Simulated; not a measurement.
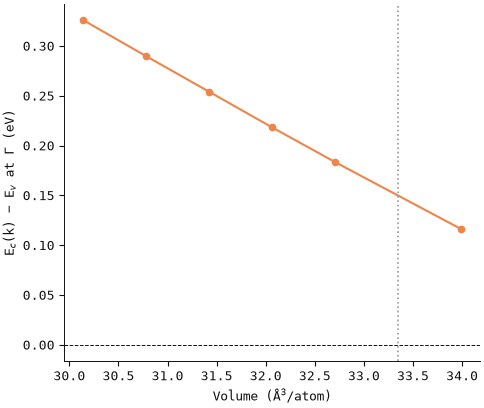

Lowest conduction level at Γ, counted from the valence-band top at Γ. One run is left out (dotted line).

System: Cd₂TeSe, space group R3m, 4 atoms in the primitive cell. The cell is scaled at fixed shape and fractional positions. At 32.07 Å³/atom, a = 4.494 Å, c = 21.996 Å (hexagonal axes). Method: PBE, built-in PAW, no spin polarisation, no spin-orbit coupling, 7×7×7 k mesh, 420 eV cutoff, Fermi-Dirac smearing of 0.05 eV.

| volume | Γ (eV) | pressure (GPa) |
| --- | --- | --- |
| 30.14 Å³/atom | 0.33 | 4.3 |
| 30.78 Å³/atom | 0.29 | 3.1 |
| 31.42 Å³/atom | 0.25 | 2.0 |
| 32.07 Å³/atom | 0.22 | 1.1 |
| 32.71 Å³/atom | 0.18 | 0.3 |
| 33.99 Å³/atom | 0.12 | −1.2 |

Q: Fill in the row for 33.35 Å³/atom.

A: A fit through the other points against the logarithm of the volume gives 0.15 eV at Γ (a straight line). The run itself gives 0.15 eV, within 0.01 eV of the estimate.

Q: What is the deformation potential dE/d ln V?

A: A straight line against ln V has a slope of −1.7 eV at Γ.

Spin-orbit coupling is left out, which matters for Te and Se and can close so small a gap. LDA, GGA and most meta-GGA functionals understate gaps. The cell comes from a database of computed structures, and whether it is the stable form of this composition wasn't checked. A mesh with an odd division misses points of the zone boundary, where a smaller gap can lie.

Run times: 7 timed runs behind this (PBE single point; inputs of 4 atoms) needed 11 to 19 s of wall time each (median 17 s), on 2 threads of Arm Neoverse V1. Launch command: `dft run input.yaml --threads 2 --pin off --max-ram 5120MiB --backend cpu --events-out ev --progress --plain --runs-dir out`. The hosts were shared, and the program was a development build.
